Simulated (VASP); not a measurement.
## Geometry relaxation, with input and output: LuAs (part 1 of 2)

System: LuAs (Fm-3m, 2 atoms in the cell).
Method: Kohn-Sham DFT of a periodic cell, PW91, VASP PAW PBE potentials, recommended, no spin polarisation (VASP 6.6.1).

The structure derives from a Materials Project entry.

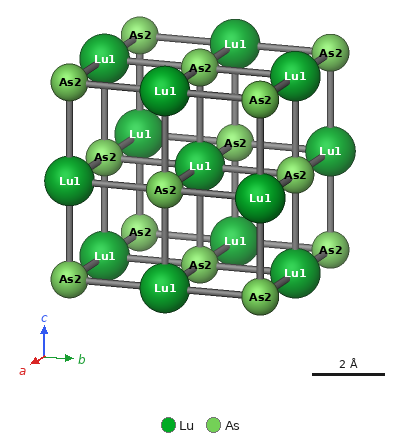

**Figure 1.** The structure as given in the input (ball-and-stick view of the cell 4 times as large as that of the calculation, set on its symmetry axes, seen slightly off an axis; atoms are numbered from 1 in the order of the input). Near neighbours in the crystal (not all of them lie inside the picture): Lu has 6 As at 2.84 Å; As has 6 Lu at 2.84 Å.

**Summary**

| quantity | value |
| --- | --- |
| outcome | converged |
| space group (tolerance 0.01 Å) | Fm-3m (225) |
| electrons treated | 30 |
| free energy | −12.1174 eV |
| Fermi energy | 3.516 eV |
| gap on the k-point mesh | none (metallic) |
| pressure | 0.03 GPa |
| final volume | 46.40 Å³ |
| largest force (length of the vector) at the end | under 0.001 eV/Å |
| final cell | a = 4.033 Å, b = 4.033 Å, c = 4.033 Å, α = 60.00°, β = 60.00°, γ = 60.00° |
| hardware | 1 thread of Intel Xeon @ 2.90GHz (Ice Lake), 128 GiB of memory available, shared host |

**INCAR**
```
SYSTEM = LuAs
ALGO = Normal
EDIFF = 1E-6
EDIFFG = -0.005
ENCUT = 600
GGA = 91
IBRION = 2
ISIF = 3
ISMEAR = -1
LASPH = .True.
LCHARG = .False.
LREAL = .False.
LWAVE = .False.
NELM = 60
NSW = 60
PREC = Accurate
SIGMA = 0.05
```

**KPOINTS**
```
k-points
0
Gamma
  8 8 8
  0 0 0
```

**POSCAR**
```
LuAs
1.0
    0.0000000000      2.8381907470      2.8381907470
    2.8381907470      0.0000000000      2.8381907470
    2.8381907470      2.8381907470      0.0000000000
Lu As
1 1
Direct
    0.5000000000      0.5000000000      0.5000000000
    0.0000000000      0.0000000000      0.0000000000
```

Launched with:
```bash
cat potpaw_PBE.64/Lu/POTCAR potpaw_PBE.64/As/POTCAR > POTCAR
mpirun -np 1 vasp_std > vasp.out
```

**OSZICAR**
```
N       E                     dE             d eps       ncg     rms          rms(c)
DAV:   1     0.145027249439E+03    0.14503E+03   -0.13967E+04  1334   0.547E+03
DAV:   2     0.203992102820E+01   -0.14299E+03   -0.13724E+03  1127   0.488E+02
DAV:   3    -0.120202821850E+02   -0.14060E+02   -0.13877E+02  1659   0.100E+02
DAV:   4    -0.125844734767E+02   -0.56419E+00   -0.55789E+00  1703   0.157E+01
DAV:   5    -0.125983767106E+02   -0.13903E-01   -0.13895E-01  1539   0.223E+00    0.637E+00
DAV:   6    -0.121469431814E+02    0.45143E+00   -0.13261E+00  1931   0.382E+01    0.321E+00
DAV:   7    -0.121170349159E+02    0.29908E-01   -0.40793E-01  1548   0.435E+00    0.111E+00
DAV:   8    -0.121142456791E+02    0.27892E-02   -0.38636E-02  1703   0.303E+00    0.181E-01
DAV:   9    -0.121144469414E+02   -0.20126E-03   -0.24975E-03  1809   0.825E-01    0.885E-02
DAV:  10    -0.121146553399E+02   -0.20840E-03   -0.60992E-04  1514   0.211E-01    0.363E-02
DAV:  11    -0.121146423044E+02    0.13036E-04   -0.10456E-04  1547   0.777E-02    0.349E-03
DAV:  12    -0.121146422028E+02    0.10158E-06   -0.53200E-06  1356   0.185E-02
   1 F= -.12114642E+02 E0= -.12113480E+02  d E =-.121146E+02
       N       E                     dE             d eps       ncg     rms          rms(c)
DAV:   1    -0.129615394490E+02   -0.84690E+00   -0.89852E+00  1913   0.439E+01    0.785E+00
DAV:   2    -0.120890787143E+02    0.87246E+00   -0.25972E+00  1879   0.234E+01    0.192E+00
DAV:   3    -0.120584045295E+02    0.30674E-01   -0.71035E-01  1802   0.441E+00    0.897E-01
DAV:   4    -0.120893867316E+02   -0.30982E-01   -0.58615E-02  1883   0.402E+00    0.590E-01
DAV:   5    -0.121150755192E+02   -0.25689E-01   -0.52106E-02  2146   0.154E+00    0.196E-01
DAV:   6    -0.121152434230E+02   -0.16790E-03   -0.20629E-03  1424   0.487E-01    0.110E-01
DAV:   7    -0.121156514237E+02   -0.40800E-03   -0.48107E-04  1836   0.370E-01    0.245E-02
DAV:   8    -0.121156501852E+02    0.12384E-05   -0.76768E-05  1780   0.960E-02    0.492E-03
DAV:   9    -0.121156508245E+02   -0.63921E-06   -0.63898E-06  1476   0.218E-02
   2 F= -.12115651E+02 E0= -.12114399E+02  d E =-.100862E-02
       N       E                     dE             d eps       ncg     rms          rms(c)
DAV:   1    -0.122771709604E+02   -0.16152E+00   -0.17443E+00  1798   0.187E+01    0.279E+00
DAV:   2    -0.121285958251E+02    0.14858E+00   -0.43353E-01  1731   0.204E+01    0.107E+00
DAV:   3    -0.121101732758E+02    0.18423E-01   -0.13815E-01  1958   0.225E+00    0.231E-01
DAV:   4    -0.121134047014E+02   -0.32314E-02   -0.11667E-02  1861   0.164E+00    0.154E-01
DAV:   5    -0.121162984154E+02   -0.28937E-02   -0.41268E-03  2135   0.396E-01    0.129E-01
DAV:   6    -0.121173816103E+02   -0.10832E-02   -0.22440E-03  1979   0.677E-01    0.373E-02
DAV:   7    -0.121173713451E+02    0.10265E-04   -0.13999E-04  1414   0.159E-01    0.251E-02
DAV:   8    -0.121173932008E+02   -0.21856E-04   -0.14235E-05  1810   0.585E-02    0.367E-03
DAV:   9    -0.121173946225E+02   -0.14217E-05   -0.28556E-06  1432   0.113E-02    0.176E-03
DAV:  10    -0.121173946759E+02   -0.53449E-07   -0.29837E-07   726   0.391E-03
   3 F= -.12117395E+02 E0= -.12116190E+02  d E =-.275247E-02
```

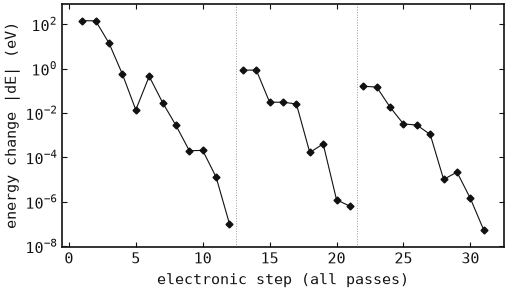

**Figure 2.** Convergence of the self-consistent field: energy change |dE| against the electronic step. Each stretch between dotted lines is the SCF of one geometry step of a relaxation. The 3 ionic steps take 9 to 12 electronic steps each. The density is held fixed in the first few steps, and dE rises again when its update begins.

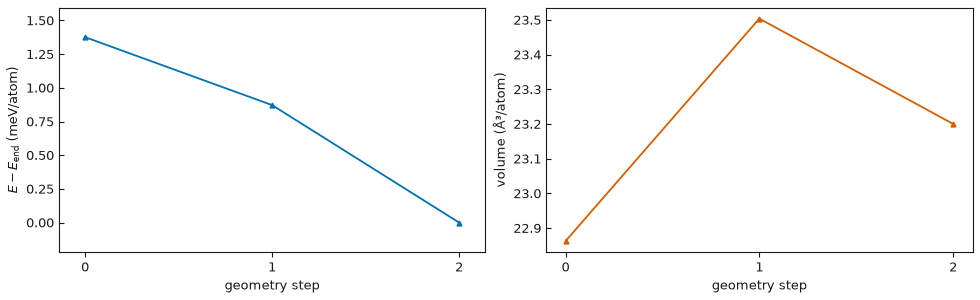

**Figure 3.** Progress of the relaxation, step by step (steps are counted from 0). The energy falls by 1.4 meV per atom in 2 geometry steps. All forces vanish by symmetry, so only the cell relaxes. The atoms keep their places relative to the cell (all moves are under 0.005 Å). Cell: a = b = c 5.676 → 5.704 Å (+0.5 %). Volume +1.5 %. Among the contacts that change: Lu1–As2 2.838 → 2.852 Å. The space group stays Fm-3m (No. 225). (Atoms are counted from 1 in the order of the input.)

**Parts of OUTCAR**
```
SYSTEM = LuAs
   EDIFF = 1E-6
   EDIFFG = -0.005
   ENCUT = 600
   GGA = 91
   IBRION = 2
   ISIF = 3
   ISMEAR = -1
   LASPH = .True.
   LREAL = .False.
   NELM = 60
   NSW = 60
   PREC = Accurate

 ion  position               nearest neighbor table
   1  0.500  0.500  0.500-   2 2.84   2 2.84   2 2.84   2 2.84   2 2.84   2 2.84
   2  0.000  0.000  0.000-   1 2.84   1 2.84   1 2.84   1 2.84   1 2.84   1 2.84

  LATTYP: Found a face centered cubic cell.
 ALAT       =     5.6763814940

  Lattice vectors:

 A1 = (   0.0000000000,   2.8381907470,   2.8381907470)
 A2 = (   2.8381907470,   0.0000000000,   2.8381907470)
 A3 = (   2.8381907470,   2.8381907470,   0.0000000000)

Analysis of symmetry for initial positions (statically):
=====================================================================
 Subroutine PRICEL returns:
 Original cell was already a primitive cell.

 Routine SETGRP: Setting up the symmetry group for a
 face centered cubic supercell.

 Subroutine GETGRP returns: Found 48 space group operations
 (whereof 48 operations were pure point group operations)
 out of a pool of 48 trial point group operations.

The static configuration has the point symmetry O_h .

Analysis of symmetry for dynamics (positions and initial velocities):
=====================================================================
 Subroutine PRICEL returns:
 Original cell was already a primitive cell.

 Routine SETGRP: Setting up the symmetry group for a
 face centered cubic supercell.

 Subroutine GETGRP returns: Found 48 space group operations
 (whereof 48 operations were pure point group operations)
 out of a pool of 48 trial point group operations.

The dynamic configuration has the point symmetry O_h .

 Subroutine INISYM returns: Found 48 space group operations
 (whereof 48 operations are pure point group operations),
 and found     1 'primitive' translations

----------------------------------------------------------------------------------------

                                     Primitive cell

  volume of cell :      45.7251

  direct lattice vectors                    reciprocal lattice vectors
     0.000000000  2.838190747  2.838190747    -0.176168568  0.176168568  0.176168568
     2.838190747  0.000000000  2.838190747     0.176168568 -0.176168568  0.176168568
     2.838190747  2.838190747  0.000000000     0.176168568  0.176168568 -0.176168568

  length of vectors
     4.013807847  4.013807847  4.013807847     0.305132911  0.305132911  0.305132911

  position of ions in fractional coordinates (direct lattice)
     0.500000000  0.500000000  0.500000000
     0.000000000  0.000000000  0.000000000

  ion indices of the primitive-cell ions
   primitive index   ion index
                 1           1
                 2           2

----------------------------------------------------------------------------------------

 KPOINTS: k-points

Automatic generation of k-mesh.
 Grid dimensions read from file:
 generate k-points for:    8    8    8

 Generating k-lattice:

  Cartesian coordinates                     Fractional coordinates (reciprocal lattice)
    -0.022021071  0.022021071  0.022021071     0.125000000  0.000000000  0.000000000
     0.022021071 -0.022021071  0.022021071     0.000000000  0.125000000  0.000000000
     0.022021071  0.022021071 -0.022021071     0.000000000  0.000000000  0.125000000

  Length of vectors
     0.038141614  0.038141614  0.038141614

  Shift w.r.t. Gamma in fractional coordinates (k-lattice)
     0.000000000  0.000000000  0.000000000

 Subroutine IBZKPT returns following result:
 ===========================================

 Found     29 irreducible k-points:

 Following reciprocal coordinates:
            Coordinates               Weight
  0.000000  0.000000  0.000000      1.000000
  0.125000  0.000000  0.000000      8.000000
  0.250000  0.000000  0.000000      8.000000
  0.375000  0.000000  0.000000      8.000000
  0.500000  0.000000  0.000000      4.000000
  0.125000  0.125000  0.000000      6.000000
  0.250000  0.125000  0.000000     24.000000
  0.375000  0.125000  0.000000     24.000000
  0.500000  0.125000  0.000000     24.000000
 -0.375000  0.125000  0.000000     24.000000
 -0.250000  0.125000  0.000000     24.000000
 -0.125000  0.125000  0.000000     12.000000
  0.250000  0.250000  0.000000      6.000000
  0.375000  0.250000  0.000000     24.000000
  0.500000  0.250000  0.000000     24.000000
 -0.375000  0.250000  0.000000     24.000000
 -0.250000  0.250000  0.000000     12.000000
  0.375000  0.375000  0.000000      6.000000
  0.500000  0.375000  0.000000     24.000000
 -0.375000  0.375000  0.000000     12.000000
  0.500000  0.500000  0.000000      3.000000
  0.375000  0.250000  0.125000     24.000000
  0.500000  0.250000  0.125000     48.000000
 -0.375000  0.250000  0.125000     24.000000
 [... further k-points ...]
   k-points           NKPTS =     29   k-points in BZ     NKDIM =     29   number of bands    NBANDS=     19
   number of dos      NEDOS =    301   number of ions     NIONS =      2
   total plane-waves  NPLWV =  32768
   dimension x,y,z NGX =    32 NGY =   32 NGZ =   32
   dimension x,y,z NGXF=    64 NGYF=   64 NGZF=   64
   ions per type =               1   1
   NGX,Y,Z   is equivalent  to a cutoff of  13.25, 13.25, 13.25 a.u.
   NGXF,Y,Z  is equivalent  to a cutoff of  26.51, 26.51, 26.51 a.u.
 SYSTEM =  LuAs
   PREC   = accura    normal or accurate (medium, high low for compatibility)
   ISTART =      0    job   : 0-new  1-cont  2-samecut
   ICHARG =      2    charge: 1-file 2-atom 10-const
   ISPIN  =      1    spin polarized calculation?
   LNONCOLLINEAR =      F non collinear calculations
   LSORBIT =      F    spin-orbit coupling
   LASPH  =      T    aspherical Exc in radial PAW
   ENCUT  =  600.0 eV  44.10 Ry    6.64 a.u.   8.02  8.02  8.02*2*pi/ulx,y,z
   NELM   =     60;   NELMIN=  2; NELMDL= -5     # of ELM steps
   EDIFF  = 0.1E-05   stopping-criterion for ELM
   LREAL  =      F    real-space projection
   EDIFFG = -.5E-02   stopping-criterion for IOM
   NSW    =     60    number of steps for IOM
   IBRION =      2    ionic relax: 0-MD 1-quasi-New 2-CG
   NFREE  =      1    steps in history (QN), initial steepest desc. (CG)
   ISIF   =      3    stress and relaxation
   ISYM   =      2    0-nonsym 1-usesym 2-fastsym
   POTIM  = 0.5000    time-step for ionic-motion
   TEBEG  =    0.0;   TEEND  =   0.0 temperature during run
   PSTRESS=    0.0 pullay stress
   NELECT =      30.0000    total number of electrons
   NUPDOWN=      -1.0000    fix difference up-down
   EMIN   =  10.00;   EMAX   =-10.00  energy-range for DOS
   EFERMI =   0.00;   METHOD = LEGACY
   ISMEAR =    -1;   SIGMA  =   0.05  broadening in eV -4-tet -1-fermi 0-gaus
   EFERMI_NEDOS =   21; number of points for ismear=-14 and -15
   IALGO  =     38    algorithm
   IMIX   =      4    mixing-type and parameters
     AMIX     =   0.40;   BMIX     =  1.00
     AMIX_MAG =   1.60;   BMIX_MAG =  1.00
  volume/ion in A,a.u.               =      22.86       154.28
  Fermi-wavevector in a.u.,A,eV,Ry     =   1.422537  2.688206 27.532919  2.023612
  Thomas-Fermi vector in A             =   2.543231
   LORBIT       =      0    0 simple, 1 ext, 2 COOP (PROOUT), +10 PAW based schemes
   GGA     = 91    functional components
   LHFCALC =     F    Hartree Fock is set to
   AEXX    =    0.0000 exact exchange contribution
   IVDW    =     0    specifies the selected vdW correction
   LEPSILON=     F    determine dielectric tensor
   LRPA    =     F    only Hartree local field effects (RPA)
 conjugate gradient relaxation of ions
 non-spin polarized calculation
  energy-cutoff  :      600.00
  volume of cell :       45.73
 maximum number of plane-waves:      1540
   NGX = 17   NGY = 17   NGZ = 17

--------------------------------------- Ionic step        1  -------------------------------------------

 number of electron      29.9999998 magnetization

 Free energy of the ion-electron system (eV)
  ---------------------------------------------------
  ext. energy  EPLUGINS =         0.00000000
  ---------------------------------------------------
  free energy    TOTEN  =       -12.11464220 eV

  energy without entropy =      -12.11231701  energy(sigma->0) =      -12.11347960

------------------------ aborting loop because EDIFF is reached ----------------------------------------

  FORCE on cell =-STRESS in cart. coord.  units (eV):
  Direction    XX          YY          ZZ          XY          YZ          ZX
  --------------------------------------------------------------------------------------
  -------------------------------------------------------------------------------------
  Total        0.3840091      0.3840091      0.3840091     -0.0000000      0.0000000      0.0000000
  in kB       13.4554218     13.4554218     13.4554218     -0.0000000      0.0000000      0.0000000
  external PRESSURE =      13.4554218 kB  Pullay stress =       0.0000000 kB

 VOLUME and BASIS-vectors are now :
 -----------------------------------------------------------------------------
  energy-cutoff  :      600.00
  volume of cell :       45.73
      direct lattice vectors                 reciprocal lattice vectors
     0.000000000  2.838190747  2.838190747    -0.176168568  0.176168568  0.176168568
     2.838190747  0.000000000  2.838190747     0.176168568 -0.176168568  0.176168568
     2.838190747  2.838190747  0.000000000     0.176168568  0.176168568 -0.176168568

 POSITION                                       TOTAL-FORCE (eV/Angst)
```
